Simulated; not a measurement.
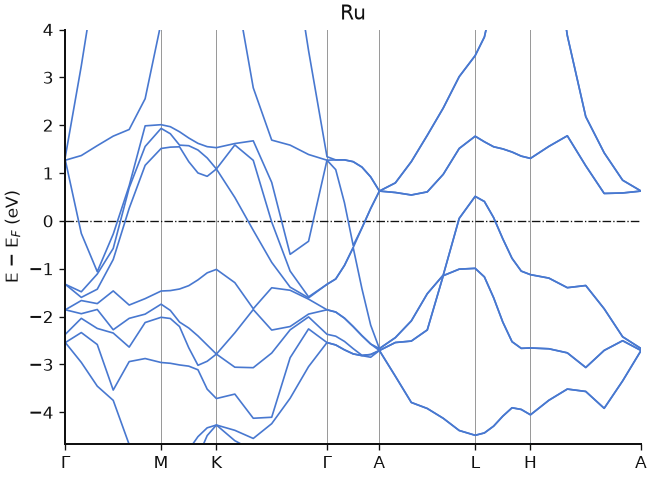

What does this figure show?

Band structure of hcp Ru, space group P6_3/mmc, 2 atoms in the cell (a = 2.706 Å, c = 4.282 Å (hexagonal axes)). LDA, all-electron LAPW, no spin polarisation, no spin-orbit coupling, 11×11×6 k mesh, Fermi-Dirac smearing of 0.05 eV. Energies are counted from the Fermi level. The path runs straight from each named point to the next. The path has few k points, so lines between them are rough.

A metal: bands cross the Fermi level along this path. At L the nearest levels lie 0.99 eV below and 0.51 eV above the Fermi level.

The cell is at −12 GPa in this functional. Bands are joined in order of energy, so crossings between the computed points show as kinks or gaps.

Cost: the LDA band structure behind this (2 atoms in its input) took 26 s of wall time on one thread of Arm Neoverse V1, with a peak memory of 0.36 GiB. The host was shared, so the time is rough. The program was a development build.
